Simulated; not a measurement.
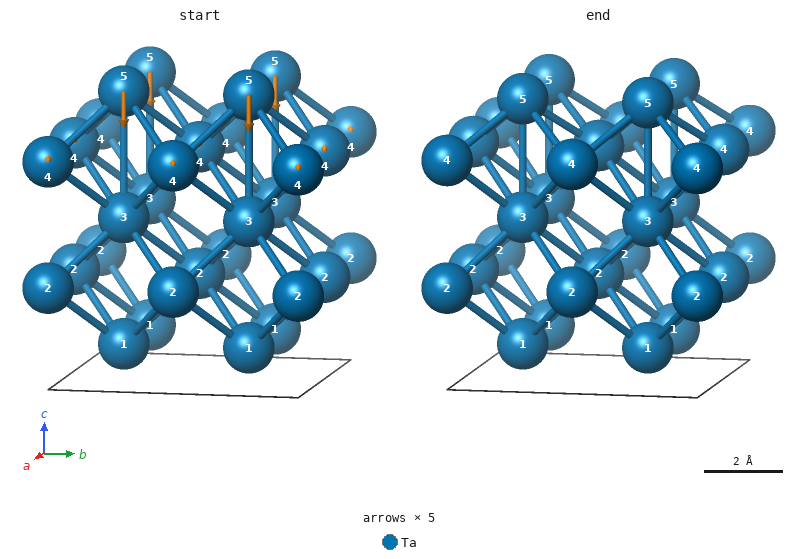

The structure of a slab of composition Ta (cut from the Im-3m phase) before (left) and after (right) a constrained relaxation, at one scale. The orange arrows give the displacements, 5 times their true length.

The picture is a ball-and-stick view of the 2 × 2 repeat of the cell, outlined in the plane, without the vacuum, seen slightly off an axis.

Case: clean slab, lower half held. The slab is the (1 0 0) face of Ta. 2 atoms are held fixed.

Computed with DFT PBEsol, scalar-relativistic, plane waves, PAW. Settings: plane-wave cutoff 420 eV; k-point mesh 9 × 9 × 1; occupations gaussian; smearing width 0.1 eV; no spin polarisation; dipole correction; atoms relaxed in a fixed cell; force threshold 0.03 eV/Å; at most 70 steps.

### Describe what moved and what it gained.

Ta5 moves most: 0.20 Å along the normal (−c). The cell stays as it was. Among the contacts that change: Ta3–Ta5 3.281 → 3.077 Å, Ta4–Ta5 2.841 → 2.715 Å, Ta2–Ta4 3.281 → 3.313 Å, Ta3–Ta4 2.841 → 2.856 Å. Bond angles that change, for instance: Ta4–Ta5–Ta4 109.5° → 117.4°, Ta4–Ta5–Ta4 70.5° → 74.3°. Over 5 geometry steps the energy falls by 0.182 eV per cell of the calculation. Largest force component left free by the constraints: 1.5 eV/Å at the start, 0.0013 eV/Å at the end.

Time and hardware: a run of the PBEsol relaxation behind this (5 atoms in its input) needed 3.9 min (wall time) on one thread of Intel Xeon at 2.5 GHz (Skylake/Cascade Lake), with a peak memory of 0.48 GiB. The command was `dft run input.yaml --threads 1 --pin off --max-ram 2560MiB --backend cpu --events-out ev --progress --plain --runs-dir out`. The host was shared, and the program was a development build.
